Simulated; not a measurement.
The calculation's input:

```
crystal:
  lattice:
    - [2.2037023654, 1.2723081539, 3.9035311381]
    - [-2.2037023654, 1.2723081539, 3.9035311381]
    - [0.0, -2.5446163078, 3.9035311381]
  atoms:
    - { symbol: Al, position: [0.0, 0.0, 0.0] }
    - { symbol: Al, position: [0.5, 0.5, 0.5] }
    - { symbol: H, position: [0.88261977, 0.25, 0.61738023] }
    - { symbol: H, position: [0.25, 0.61738023, 0.88261977] }
    - { symbol: H, position: [0.38261977, 0.11738023, 0.75] }
    - { symbol: H, position: [0.75, 0.38261977, 0.11738023] }
    - { symbol: H, position: [0.11738023, 0.75, 0.38261977] }
    - { symbol: H, position: [0.61738023, 0.88261977, 0.25] }
basis:
  ecutwfc: 420
kpoints:
  mp_grid: { grid: [6, 6, 6] }
hamiltonian:
  xc: pbe
scf:
  occupations: { method: gaussian, width: 0.02 }
output:
  forces: true
  stress: true
  eigenvalues: true
  write_density: true
  write_potential: true
  elf: true
  volumetric_format: npy
relax:
  adjacent_minimum: "off"
  f_tol: 0.01
  max_steps: 80
  cell: { stress_tol: 0.05 }
```

Launched as:

```sh
dft run input.yaml --threads 1 --pin off --max-ram 2560MiB --backend cpu --events-out ev --progress --plain --runs-dir out
```

Below, planes, directions and counts refer to the conventional cell (a = 4.49 Å, b = 4.49 Å, c = 11.84 Å, α = 90.00°, β = 90.00°, γ = 120.00°).

The fields are those of the relaxed geometry.

Space group R-3c; a cell that goes back to a database of computed crystals (as listed there, or changed since), not necessarily the ambient phase; started from the database_167 prototype, which need not be the ambient phase.

The calculation used DFT PBE, scalar-relativistic, plane waves, PAW.

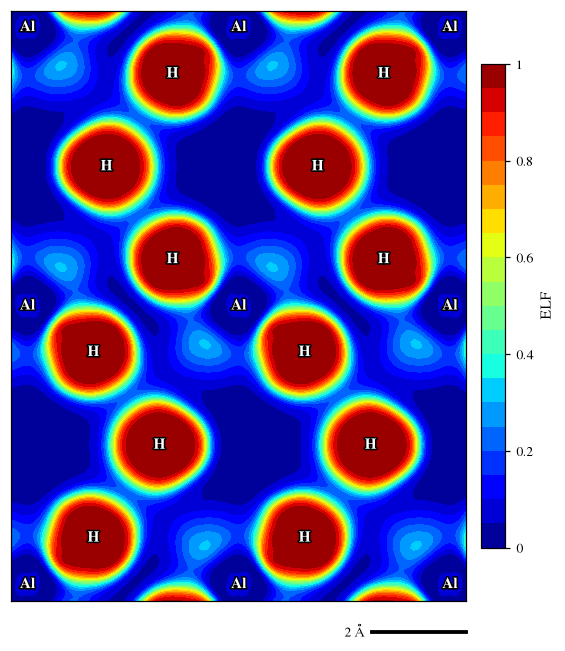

AlH3. ELF on the (010) plane of the conventional cell.

In a PAW calculation such maps are meaningful between the atoms, not at the nuclei.

> Interpret the plot.

Atoms in the plane: Al and H.
Al–H (1.72 Å): the ELF climbs to about 1 towards the hydrogen.

> Metal or insulator at this level of theory?

It is gapped, with a Kohn–Sham gap of 2.2 eV at the computed k-points (the band edges may lie off the mesh, which would make the gap smaller).

Time and hardware: the PBE cell relaxation behind this (8 atoms in its input) needed 12 s (wall time) on one thread of Arm Neoverse V2, with a peak memory of 0.33 GiB. The host was shared, so the time is rough. The program was a development build.
